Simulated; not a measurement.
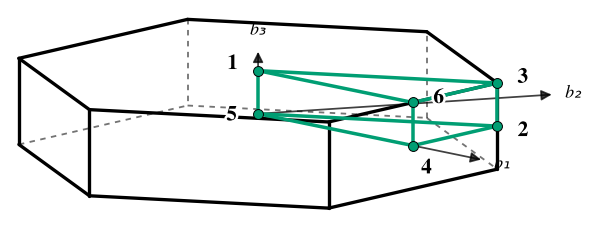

The first Brillouin zone of a primitive hexagonal lattice (hP; extended symbol hP2) is drawn with its special points numbered. Crystal: GaSe, coordinates from a relaxation with the program, DFT, PBE-D4, plane waves, PAW. All values are computed from the atomic coordinates in the standard setting (tolerance 0.002 Å).

a = 3.762 Å, b = 3.762 Å, c = 15.713 Å, α = 90.00°, β = 90.00°, γ = 120.00°.

Labels and path follow the convention of Hinuma et al. (2017), as computed by seekpath; the arrows show the directions of the reciprocal primitive vectors b₁, b₂, b₃, in which coordinates are given.

**Give the label and coordinates of each numbered point.**

| no. | label | coordinates |
| --- | --- | --- |
| 1 | A | (0, 0, 1/2) |
| 2 | K | (1/3, 1/3, 0) |
| 3 | H | (1/3, 1/3, 1/2) |
| 4 | M | (1/2, 0, 0) |
| 5 | Γ | (0, 0, 0) |
| 6 | L | (1/2, 0, 1/2) |

Run time: the PBE-D4 relaxation behind this (8 atoms in its input) took 21 s of wall time on 8 threads of Intel Xeon Platinum 8488C (Sapphire Rapids), with a peak memory of 1.2 GiB. The host was shared, and the program was a development build.
